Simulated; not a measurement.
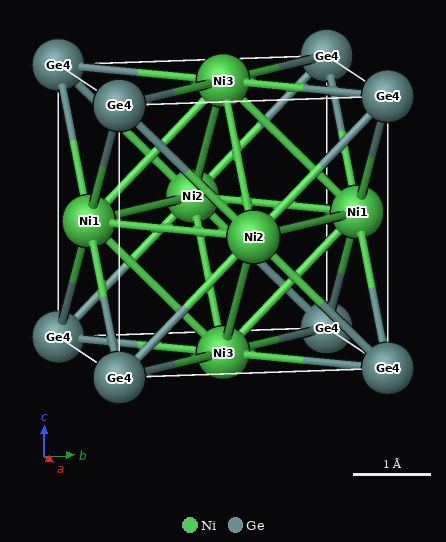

**Figure 1.** The structure as given in the input (ball-and-stick view of the cell of the calculation, seen slightly off an axis; atoms are numbered from 1 in the order of the input). Near neighbours in the crystal (not all of them lie inside the picture): Ni has 4 Ge at 2.53 Å and 8 Ni at 2.53 Å; Ge has 12 Ni at 2.53 Å.

**What a change does: single-point calculation on Ni3Ge**

System: Ni3Ge (Pm-3m, 4 atoms in the cell).
Method of the first run: DFT PBE, scalar-relativistic, plane waves, PAW, no spin polarisation.

The structure derives from a Materials Project entry. Text and figures count atoms from 1; the logs count them from 0 in places.

**Input, the first run**
```yaml
crystal:
  lattice:
    - [3.5779172179, 0.0, 0.0]
    - [0.0, 3.5779172179, 0.0]
    - [0.0, 0.0, 3.5779172179]
  atoms:
    - { symbol: Ni, position: [0.5, 0.0, 0.5] }
    - { symbol: Ni, position: [0.0, 0.5, 0.5] }
    - { symbol: Ni, position: [0.5, 0.5, 0.0] }
    - { symbol: Ge, position: [0.0, 0.0, 0.0] }
basis:
  ecutwfc: 420
kpoints:
  mp_grid: { grid: [14, 14, 14] }
hamiltonian:
  xc: pbe
scf:
  occupations: { method: gaussian, width: 0.1 }
output:
  forces: true
  stress: true
  eigenvalues: true
```

Command:
```bash
dft run input.yaml --threads 1 --pin off --max-ram 2560MiB --backend cpu --events-out ev --progress --plain --runs-dir out
```

Hardware: 1 thread of AMD EPYC (Zen 3), 32 GiB of memory available, shared host.

**Output, shortened to warnings, some set-up lines, iterations and results (the first run)**
```
Basis set: ecut = 420 eV, 895 PW (Γ), exchange–correlation on 48×48×48 points (8 copies of the dense FFT grid, shifted against one another)
Symmetry: 48 space group operations
k-points: 120 of 2744
Initial density: superposition of atomic densities (neutral atoms: chi_scale 0, normalization atom), corrected by the library's trained network
[...]
SCF iter   1: F=—  HF=-21815.290306 eV  |F-HF|=—  |Δ(HF+E_count)|=         —  Δρ=4.47e-3  dr2=8.83e-3  ethr=1.77e-3  ⟨swp⟩=5.5  Hψ=15764  notcnv=0  defer=41
SCF iter   2: F=—  HF=-21815.289546 eV  |F-HF|=—  |Δ(HF+E_count)|=   7.60e-4  Δρ=2.12e-3  dr2=3.05e-3  ethr=1.30e-5  ⟨swp⟩=2.3  Hψ=9377  notcnv=0  defer=41
SCF iter   3: F=—  HF=-21815.288981 eV  |F-HF|=—  |Δ(HF+E_count)|=   5.65e-4  Δρ=1.10e-3  dr2=7.85e-4  ethr=4.49e-6  ⟨swp⟩=2.0  Hψ=5126  notcnv=0  defer=41
SCF iter   4: F=—  HF=-21815.288805 eV  |F-HF|=—  |Δ(HF+E_count)|=   1.76e-4  Δρ=2.35e-4  dr2=3.35e-5  ethr=1.15e-6  ⟨swp⟩=2.2  Hψ=6281  notcnv=0  defer=41
SCF iter   5: F=—  HF=-21815.288695 eV  |F-HF|=—  |Δ(HF+E_count)|=   1.10e-4  Δρ=8.63e-5  dr2=2.41e-6  ethr=4.93e-8  ⟨swp⟩=2.0  Hψ=6985  notcnv=0  defer=41
SCF iter   6: F=—  HF=-21815.288695 eV  |F-HF|=—  |Δ(HF+E_count)|=   3.46e-8  Δρ=3.39e-5  dr2=3.04e-7  ethr=3.55e-9  ⟨swp⟩=2.0  Hψ=7628  notcnv=0  defer=41
SCF iter   7: F=-21815.288695 eV  HF=-21815.288695 eV  |F-HF|=3.55e-8  |Δ(HF+E_count)|=   2.27e-7  Δρ=1.18e-5  dr2=6.99e-8  ethr=1.47e-10  ⟨swp⟩=8.4  Hψ=21795  notcnv=0
SCF 1 converged in 7 iterations: F = -21815.288695 eV  dr2 = 6.99e-8
SCF converged after 7 iterations
Free energy (F): -21815.288695 eV
Harris-Foulkes:  -21815.288695 eV  (|F-HF|=3.55e-8)
Internal energy: -21815.278144 eV  (E = F + TS)
E sigma→0 (E₀):  -21815.283419 eV
Entropy (-TS):   -0.010551 eV (-2.638 meV/atom)
Fermi energy:    17.830092 eV
--- Per-component energies (eV) ---
  E_band       = -887.105822
  E_kinetic    = 964.941099
  E_local      = -12403.532523  (includes V_loc(G=0)·N_el)
  E_nonlocal   = 2333.806202
  E_hartree    = 5258.683740
  E_xc         = -331.439933
  E_vxc        = -394.830009  (∫ρ·V_xc dr)
  E_paw        = -6917.928529  (= ΣΔE_a)
  E_vpaw       = -1904.854729  (= ΣTr[D̂ρ^β])
  E_aug_tail   = 0.001686  (compensation charges beyond the density's cutoff)
  E_ewald      = -10719.809885
  E_smearing   = -0.010551  (= −TS)
  E_closure    = -0.000000  (closes the sum)
  Σ components = -21815.288695   (vs F -21815.288695, Δ=0.00e0)
--- Forces (eV/Å), atoms counted from 1 ---
  atom   1  Ni     0.00000000    -0.00000000     0.00000000
  atom   2  Ni     0.00000000     0.00000000     0.00000000
  atom   3  Ni     0.00000000     0.00000000     0.00000000
  atom   4  Ge    -0.00000000     0.00000000     0.00000000
  max |Σ_I F_I| component: 1.74e-28 eV/Å
--- Stress (GPa, compression-positive) ---
       -0.001548      -0.000000       0.000000
       -0.000000      -0.001548       0.000000
        0.000000       0.000000      -0.001548
  P = ⅓ Tr σ = -0.0015 GPa (-0.015 kbar)
```

For the second run the input was changed thus:
```diff
-    - [3.5779172179, 0.0, 0.0]
-    - [0.0, 3.5779172179, 0.0]
-    - [0.0, 0.0, 3.5779172179]
+    - [3.6852547344, 0.0, 0.0]
+    - [0.0, 3.6852547344, 0.0]
+    - [0.0, 0.0, 3.4614110606]
+  xc_grid: 4
```

Predict how the results change.

With the same functional and potentials, the second run lies 15.1 meV per atom higher (other lines of the input change too). The pressure goes from 0.00 to −4.38 GPa. The volume per atom goes from 11.45 to 11.75 Å³. The SCF takes 8 iterations against 7. The irreducible k-points go from 120 to 288. The plane waves at Γ go from 895 to 907. On the same kind of shared host the second run took about 3.2 times as long.

**Output, shortened to warnings, some set-up lines, iterations and results (the second run)**
```
Basis set: ecut = 420 eV, 907 PW (Γ), exchange–correlation on 100×100×96 points (64 copies of the dense FFT grid, shifted against one another)
Symmetry: 16 space group operations
k-points: 288 of 2744
Initial density: superposition of atomic densities (neutral atoms: chi_scale 0, normalization atom), corrected by the library's trained network
[...]
SCF iter   1: F=—  HF=-21815.230350 eV  |F-HF|=—  |Δ(HF+E_count)|=         —  Δρ=6.63e-3  dr2=1.91e-2  ethr=1.77e-3  ⟨swp⟩=5.5  Hψ=37737  notcnv=0  defer=93
SCF iter   2: F=—  HF=-21815.229137 eV  |F-HF|=—  |Δ(HF+E_count)|=   1.21e-3  Δρ=2.79e-3  dr2=4.90e-3  ethr=2.81e-5  ⟨swp⟩=2.0  Hψ=15189  notcnv=0  defer=94
SCF iter   3: F=—  HF=-21815.228513 eV  |F-HF|=—  |Δ(HF+E_count)|=   6.24e-4  Δρ=1.06e-3  dr2=8.79e-4  ethr=7.20e-6  ⟨swp⟩=1.1  Hψ=11310  notcnv=0  defer=94
SCF iter   4: F=—  HF=-21815.228358 eV  |F-HF|=—  |Δ(HF+E_count)|=   1.55e-4  Δρ=3.10e-4  dr2=5.90e-5  ethr=1.29e-6  ⟨swp⟩=2.2  Hψ=14754  notcnv=0  defer=94
SCF iter   5: F=—  HF=-21815.228338 eV  |F-HF|=—  |Δ(HF+E_count)|=   2.01e-5  Δρ=1.60e-4  dr2=1.20e-5  ethr=8.68e-8  ⟨swp⟩=2.0  Hψ=17384  notcnv=0  defer=94
SCF iter   6: F=—  HF=-21815.228337 eV  |F-HF|=—  |Δ(HF+E_count)|=   9.20e-7  Δρ=5.21e-5  dr2=8.55e-7  ethr=1.77e-8  ⟨swp⟩=2.1  Hψ=15175  notcnv=0  defer=94
SCF iter   7: F=—  HF=-21815.228337 eV  |F-HF|=—  |Δ(HF+E_count)|=   1.50e-7  Δρ=2.10e-5  dr2=1.70e-7  ethr=1.26e-9  ⟨swp⟩=2.3  Hψ=17379  notcnv=0  defer=94
SCF iter   8: F=-21815.228337 eV  HF=-21815.228337 eV  |F-HF|=2.48e-8  |Δ(HF+E_count)|=   7.82e-8  Δρ=9.05e-6  dr2=3.22e-8  ethr=1.47e-10  ⟨swp⟩=7.9  Hψ=49265  notcnv=0
SCF 1 converged in 8 iterations: F = -21815.228337 eV  dr2 = 3.22e-8
SCF converged after 8 iterations
Free energy (F): -21815.228337 eV
Harris-Foulkes:  -21815.228337 eV  (|F-HF|=2.48e-8)
Internal energy: -21815.219039 eV  (E = F + TS)
E sigma→0 (E₀):  -21815.223688 eV
Entropy (-TS):   -0.009298 eV (-2.324 meV/atom)
Fermi energy:    17.271818 eV
--- Per-component energies (eV) ---
  E_band       = -921.617318
  E_kinetic    = 962.994438
  E_local      = -12554.535212  (includes V_loc(G=0)·N_el)
  E_nonlocal   = 2334.583272
  E_hartree    = 5317.531874
  E_xc         = -330.388996
  E_vxc        = -393.398860  (∫ρ·V_xc dr)
  E_paw        = -6918.681802  (= ΣΔE_a)
  E_vpaw       = -1906.321595  (= ΣTr[D̂ρ^β])
  E_aug_tail   = 0.001762  (compensation charges beyond the density's cutoff)
  E_ewald      = -10626.724375
  E_smearing   = -0.009298  (= −TS)
  E_closure    = 0.000000  (closes the sum)
  Σ components = -21815.228337   (vs F -21815.228337, Δ=0.00e0)
--- Forces (eV/Å), atoms counted from 1 ---
  atom   1  Ni    -0.00000000     0.00000000     0.00000000
  atom   2  Ni     0.00000000     0.00000000     0.00000000
  atom   3  Ni     0.00000000    -0.00000000     0.00000000
  atom   4  Ge     0.00000000     0.00000000     0.00000000
  max |Σ_I F_I| component: 6.27e-29 eV/Å
--- Stress (GPa, compression-positive) ---
       -6.572457       0.000000       0.000000
        0.000000      -6.572457       0.000000
        0.000000       0.000000      -0.000143
  P = ⅓ Tr σ = -4.3817 GPa (-43.817 kbar)
```

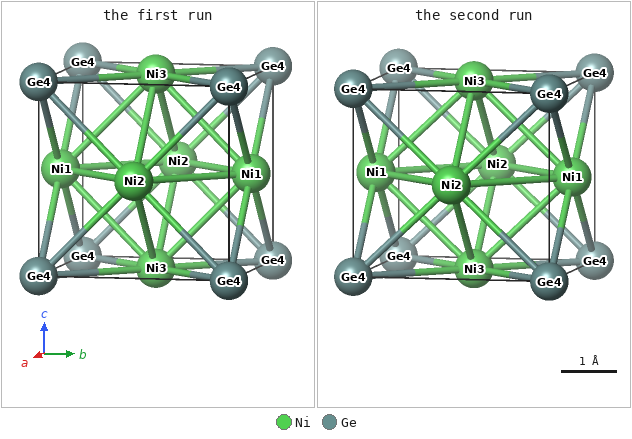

**Figure 2.** The two input geometries at one scale (ball-and-stick view of the cell of the calculation, seen slightly off an axis). The atoms keep their places relative to the cell (all moves are under 0.005 Å). The drawn cell changes as follows: a = b 3.578 → 3.685 Å (+3.0 %), c 3.578 → 3.461 Å (−3.3 %); the volume changes by +2.6 %. Among the contacts that change: Ni3–Ge4 2.530 → 2.606 Å, Ni1–Ni2 2.530 → 2.606 Å.

**The two runs side by side**

```csv
quantity,the first run,the second run
outcome,converged,converged
free energy per atom (eV),−5453.8222,−5453.8071
"energy per atom, smearing taken to zero (eV)",−5453.8209,−5453.8059
gap on the mesh (eV),0.00,0.00
pressure (GPa),0.00,−4.38
volume per atom (Å³),11.45,11.75
largest force (eV/Å),0.000,0.000
SCF iterations,7,8
irreducible k-points,120,288
plane waves at Γ,895,907
wall time (shared host),11 s,35 s
```

For both runs: The run has no spin polarisation, so a magnetic state may lie lower.
